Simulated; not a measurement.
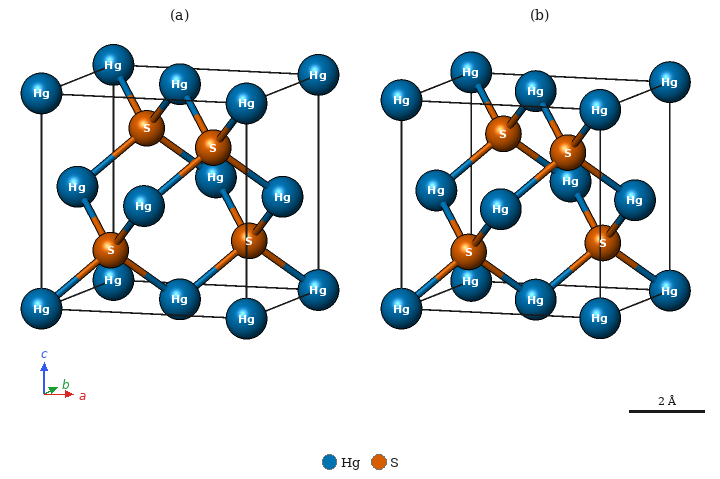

Left: a symmetric starting cell of HgS. Right: the same structure after one change, at the same scale. A ball-and-stick model of the conventional cell (4 times the calculation's cell), seen slightly off an axis. Lengths and directions refer to the drawn axes.

These are results of an electronic-structure code, DFT PBE, scalar-relativistic, plane waves, PAW, not measurements. Set-up: plane-wave cutoff 420 eV; k-point mesh 12 × 12 × 12; occupations gaussian; smearing width 0.1 eV; no spin polarisation.

What distinguishes the right structure from the left one?

Answer. All lengths are scaled by −3.1 % (volume −9.0 %), the atoms keeping their fractional coordinates. No relaxation follows. The starting cell wasn't computed here and needn't be at equilibrium, so the pressure needn't be due to the change alone.

And its effect?

Answer. Among the bonded contacts that change: Hg–S 2.537 → 2.458 Å. The space group stays F-43m (No. 216). The pressure is 12.1 GPa (not all of it need come from the change, since the unchanged cell can be under pressure at this level too). All forces vanish by symmetry.

Time and hardware: the PBE single point behind this (2 atoms in its input) took 2 s of wall time on one thread (processor not recorded). The program was a development build.
